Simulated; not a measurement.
Al3Cu

```
Al Cu
1.0
     3.89235    0.00000    0.00000
     0.00000    3.89235    0.00000
     0.00000    0.00000    3.89235
Al Cu
3 1
Direct
  0.00000 0.50000 0.50000
  0.50000 0.00000 0.50000
  0.50000 0.50000 0.00000
  0.00000 0.00000 0.00000
```

Space group Pm-3m; a cell that goes back to a database of computed crystals (as listed there, or changed since), not necessarily the ambient phase; computed without spin polarisation.

The calculation used an electronic-structure code, DFT PBEsol, scalar-relativistic, plane waves, PAW.

Q: What can the converged valence pseudo-density and electron localisation function tell about the bonding?

A: Al–Cu (2.75 Å): ρ is about 0.22 e/Å³ halfway; the ELF is about 0.40 at the midpoint.

Q: Does the calculation make it a metal, or give it a gap?

A: It is gapless in this calculation (a metal or semimetal).

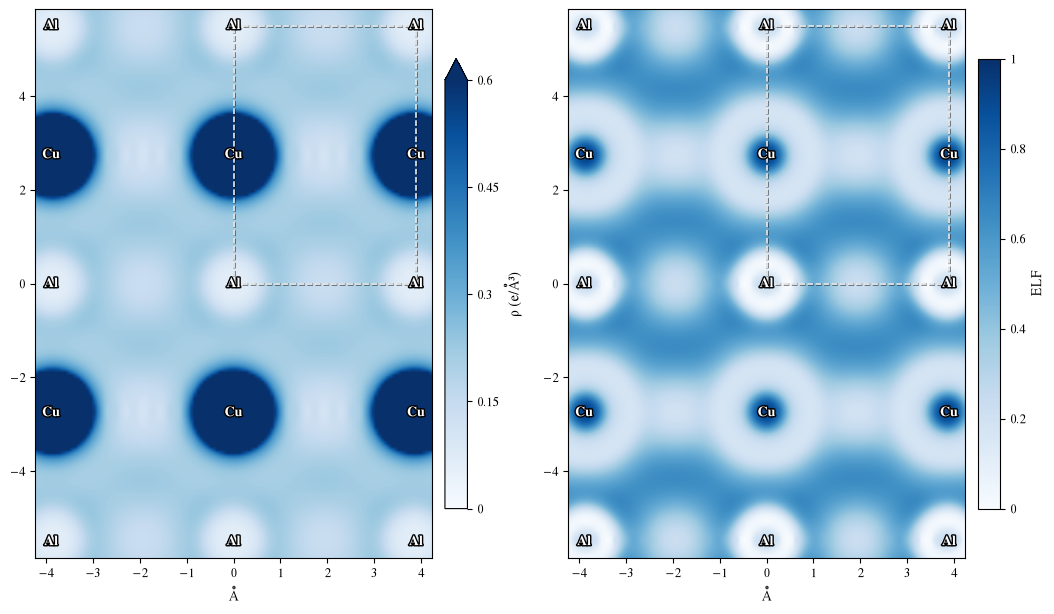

Computed valence pseudo-density and electron localisation function on the (101) plane of the conventional cell, in this order. 

Cost: a run of the PBEsol cell relaxation behind this (4 atoms in its input) took 8.3 s (wall time) on one thread of AMD EPYC 9R45 (Zen 5), with a peak memory of 0.45 GiB. The host was shared, and the program was a development build.
